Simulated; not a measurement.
Input

```
crystal:
  lattice:
    - [-0.261717422, 3.0850932473, 3.0850932473]
    - [2.910614966, -0.0872391407, 2.910614966]
    - [3.172332388, 3.172332388, -0.3489565627]
  atoms:
    - { symbol: Ba, position: [0.0, 0.0, 0.0] }
basis:
  ecutwfc: 420
kpoints:
  mp_grid: { grid: [12, 12, 12] }
hamiltonian:
  xc: pbe
scf:
  occupations: { method: gaussian, width: 0.15 }
output:
  forces: true
  stress: true
  eigenvalues: true
  write_density: true
  write_potential: true
  elf: true
  volumetric_format: npy
```

Run with:

```sh
dft run input.yaml --threads 1 --pin off --max-ram 2048MiB --backend cpu --events-out ev --progress --plain --runs-dir out
```

Below, planes, directions and counts refer to the conventional cell (a = 4.12 Å, b = 4.37 Å, c = 4.50 Å, α = 66.38°, β = 64.62°, γ = 63.79°).

Space group P-1; a structure from a database of computed crystals, not necessarily the ambient phase; changed on purpose from its base cell (engineering shear strain xz -0.1650, engineering shear strain yz -0.0550).

Computed with DFT PBE, scalar-relativistic, plane waves, PAW.

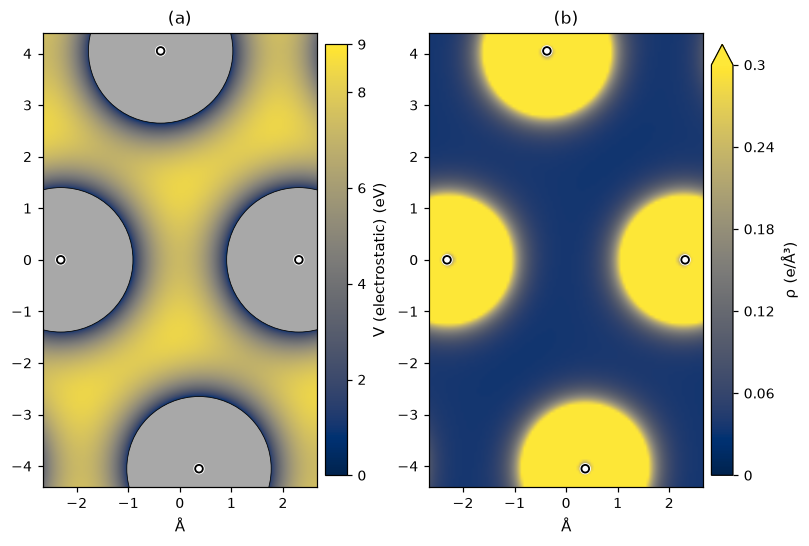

Ba. (a) electrostatic potential (local pseudopotential plus Hartree) felt by an electron; (b) valence pseudo-density on the (111) plane of the conventional cell. Circles mark the nuclei in the plane (Ba). Grey discs cover the atomic cores in the potential map.

In a PAW calculation such maps are meaningful between the atoms, not at the nuclei.

**What does the map show?**

The section cuts through Ba sites.
Ba–Ba (4.49 Å): the density is about 0.04 e/Å³ at the midpoint.
Ba–Ba (4.62 Å): the density is about 0.04 e/Å³ at the midpoint.
Between the atoms the lowest density in this plane is 0.03 e/Å³.
Outside the cores the potential energy rises away from the atoms and is highest about 2.7 Å from the nearest atoms; its zero is arbitrary.

**Does the calculation give a band gap?**

It has no gap at the Fermi level at this level of theory.

Timing: the PBE single point behind this took 38 s on one thread of AMD EPYC 7R43 (Zen 3), with a peak memory of 0.86 GiB. The host was shared with other jobs. The program was a development build.
